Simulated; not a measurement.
Start from this file.

```yaml
crystal:
  lattice:
    - [3.22889, 0.00000, 0.00000]
    - [0.00000, 3.41258, 0.00000]
    - [0.00000, 0.00000, 11.40228]
  atoms:
    - { symbol: Zr, position: [0.50000, 0.50000, 0.84040] }
    - { symbol: Zr, position: [0.00000, 0.00000, 0.65960] }
    - { symbol: Au, position: [0.00000, 0.00000, 0.00000] }
    - { symbol: Zr, position: [0.00000, 0.00000, 0.34040] }
    - { symbol: Zr, position: [0.50000, 0.50000, 0.15960] }
    - { symbol: Au, position: [0.50000, 0.50000, 0.50000] }
```

**What would you see if this were drawn?**

The stoichiometry is Zr2Au. Symmetry: Immm (No. 71), body-centred orthorhombic lattice. One cell contains 4 Zr, 2 Au, 6 atoms in all.

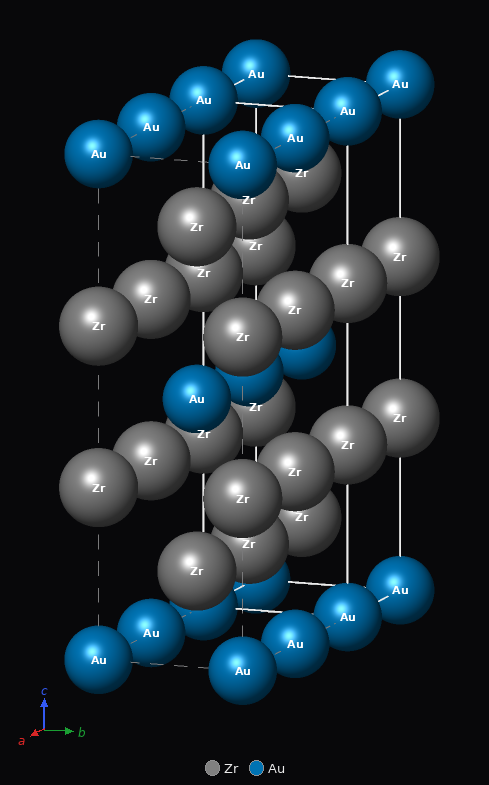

Spheres-only representation of a periodic structure, projected slightly off an axis. Shown are 3×1×1 repeats of the conventional unit cell, one of them outlined in solid lines. Colours: zirconium grey, gold blue.

It goes back to a structure based on an entry of the Crystallography Open Database. Later steps of the study changed the cell or its atoms. It was set up as input for a calculation with the program.

Cost: the PBEsol cell relaxation behind this (6 atoms in its input) was stopped at its time limit after 4.8 min of wall time on one thread of Arm Neoverse V2, with a peak memory of 0.86 GiB. Launch command: `dft run input.yaml --threads 1 --pin off --max-ram 2560MiB --backend cpu --events-out ev --progress --plain --runs-dir out`. The host was shared, and the program was a development build.
